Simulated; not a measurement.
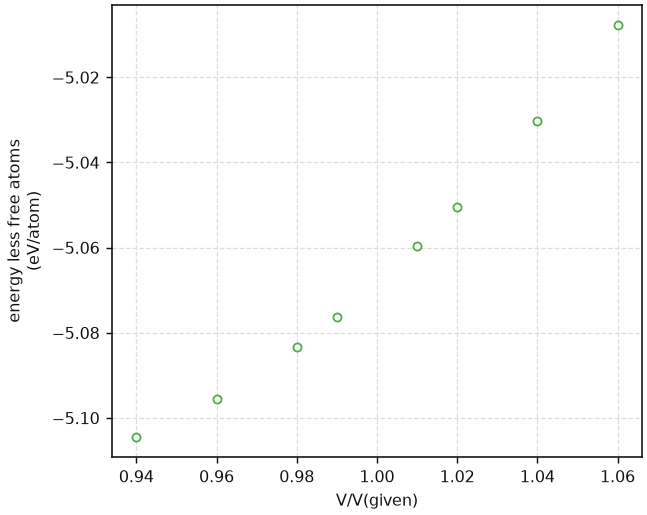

Calculation: periodic Kohn-Sham DFT of a crystal at fixed atoms, scaled to the stated factor times the given cell, energy less spherical unpolarised free atoms. Level: LDA.

- method: all-electron LAPW
- relativity: scalar
- k mesh: 13×13×7
- occupations: Fermi–Dirac
- smearing width: 0.03 eV
- basis error target: 0.5 (meV/atom)
- nucleus: Gaussian

Cell as given: a = 3.309 Å, b = 3.309 Å, c = 5.268 Å, α = 90.00°, β = 90.00°, γ = 120.00°; 2 atoms.

Caption: Energy less free atoms against V/V(given) for Sc, space group P6_3/mmc (No. 194).

V(given) is 24.97 Å³/atom.

The energy less free atoms rises from −5.1044 eV/atom at V/V(given) 0.94 to −5.0078 eV/atom at 1.06.

Caveats: the volumes run don't bracket the minimum of the energy, so any equilibrium value is extrapolated; shape and atomic fractions are frozen while scaling, which makes layered, chain and framework solids too stiff.

Run times: 8 timed runs behind this (inputs of 2 atoms) needed 5.7 to 6.7 s of wall time each (median 5.9 s), on one thread of Intel Xeon 6975P-C (Granite Rapids). The hosts were shared with other jobs. The program was a development build.
